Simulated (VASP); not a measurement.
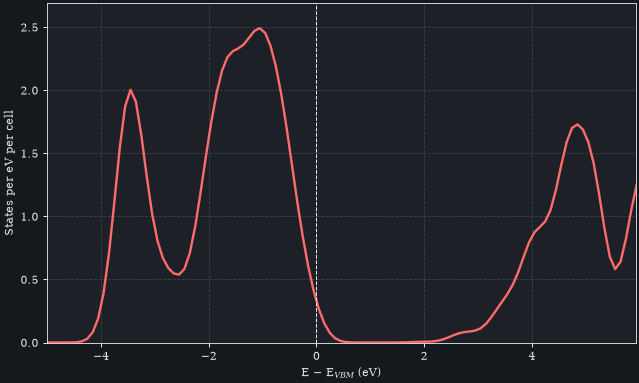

Density of states. Energies are counted from the top of the valence band. The DOS curve is built from the levels of the k mesh with Gaussians 0.55 eV wide, which also blur the band edges; ripples of that width can come from the mesh.

Calculation on zincblende CdSe, space group F-43m, 2 atoms in the primitive cell; cubic a = 6.092 Å.

Method: TB-mBJ, VASP PAW PBE potentials, release 64 (Cd, Se), no spin polarisation, no spin-orbit coupling, 8×8×8 k mesh, 520 eV cutoff, Gaussian smearing of 0.03 eV (VASP).

Question: Metal or insulator, going by the density of states?

Answer: There is a gap; over the k points computed it is 1.94 eV (direct to within 0.02 eV).

The PAW data sets were made with another functional. Spin-orbit coupling is left out, which matters for Se. This is a model potential built to give gaps, with no total energy. The usual form of CdSe is wurtzite, though both occur. The cell was derived from a database entry in an earlier step, so it needn't be the measured one.

Cost: the TB-mBJ band structure behind this (2 atoms in its input) took 2.7 min on one MPI rank of Intel Xeon Platinum 8259CL (Skylake/Cascade Lake). Command: `mpirun -np 1 vasp_std > vasp.out`. The host was shared with other jobs, which can slow a run.
